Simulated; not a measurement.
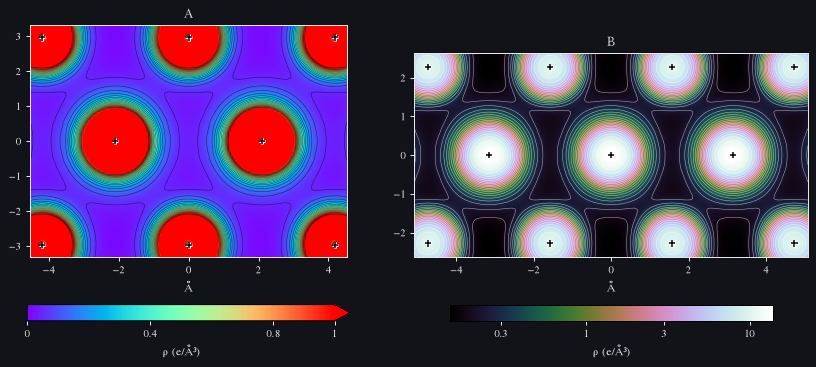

The valence pseudo-density of 2 systems, each on a plane through atoms (crosses mark nuclei in the plane).

These are results of DFT r2SCAN, scalar-relativistic, plane waves, PAW, not measurements.

System 1: TiPd, the (101̄) plane of the conventional cell. Space group P4/mmm; changed on purpose from its base cell (strain along c alone, the other axes held, atoms relaxed: +4.5 %); computed pressure about −7 GPa in this cell; computed without spin polarisation.

```
CELL_PARAMETERS angstrom
3.15539 0.00000 0.00000
0.00000 3.15539 0.00000
0.00000 0.00000 3.29738
ATOMIC_POSITIONS crystal
Ti 0.50000 0.50000 0.50000
Pd 0.00000 0.00000 0.00000
```

System 2: RbAu, the (11̄0) plane of the conventional cell. Space group Pm-3m.

```xyz
2
Lattice="4.1927 0.0000 0.0000 0.0000 4.1927 0.0000 0.0000 0.0000 4.1927" Properties=species:S:1:pos:R:3 pbc="T T T"
Rb    2.0964    2.0964    2.0964
Au    0.0000    0.0000    0.0000
```

**Which map belongs to which system?**

Panel A is system 2, RbAu: the plane holds Rb and Au. Rb–Au (3.63 Å): ρ is about 0.06 e/Å³ halfway. Panel B is system 1, TiPd: the plane holds Ti and Pd. Ti–Pd (2.77 Å): ρ at the midpoint is about 0.26 e/Å³.

Timing: of two timed runs behind this (inputs of 2 atoms), the shorter needed 37 s of wall time and the longer 41 s, on one thread of Arm Neoverse V1. For example: r2SCAN single point, 37 s. Launch command: `dft run input.yaml --threads 1 --pin off --max-ram 2560MiB --backend cpu --events-out ev --progress --plain --runs-dir out`. The hosts were shared, and the program was a development build.
